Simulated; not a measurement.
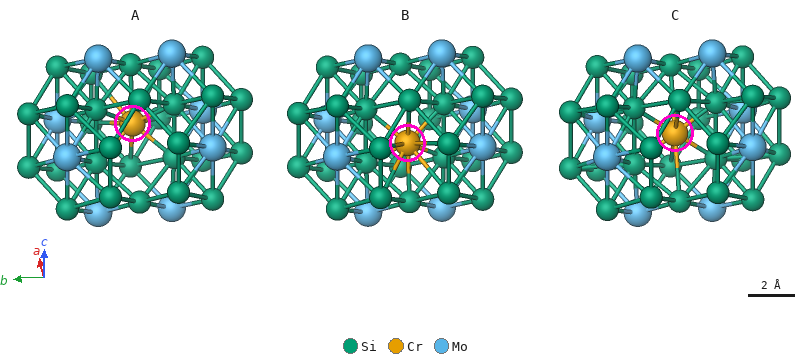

3 geometries from a converged minimum-energy path of a defect cell of composition CrSi16Mo6 (23 atoms in the cell), shuffled. The picture is a ball-and-stick view of the atoms within 5.2 Å of the middle of the path, seen from a free direction. The moving atom is ringed, with any periodic copies. Bonds to atoms that aren't drawn are left out.

Level of theory: DFT PBE, scalar-relativistic, plane waves, PAW. Set-up: plane-wave cutoff 420 eV; k-point mesh 4 × 4 × 3; Gaussian smearing 0.1 eV; 3 movable images; climbing image.

Which of them lies highest in energy?

Answer. C. In order along the path, whose images run from 0 to 4: A (image 1, +2.67 eV), C (image 2, +5.86 eV), B (image 3, +2.67 eV). The Cr atom travels furthest, 3.22 Å from end to end, along −a, on a straight line. At the highest image its nearest neighbour (Si) is 2.31 Å away, against 2.57 Å at the start, and the surrounding atoms stand up to 0.31 Å off the mean of their end positions.

Limits of the set-up: the periodic images lie only 6.4 Å apart, so the values are limited by the cell's size; an element that often carries a moment was run without spin polarisation.

Time and hardware: a run of the PBE path search behind this (23 atoms in its input) needed 10 min of wall time on 4 threads of Arm Neoverse V1, with a peak memory of 2.9 GiB. Command: `dft run input.yaml --threads 4 --pin off --max-ram 8192MiB --backend cpu --events-out ev --progress --plain --runs-dir out`. The host was shared with other jobs. The program was a development build.
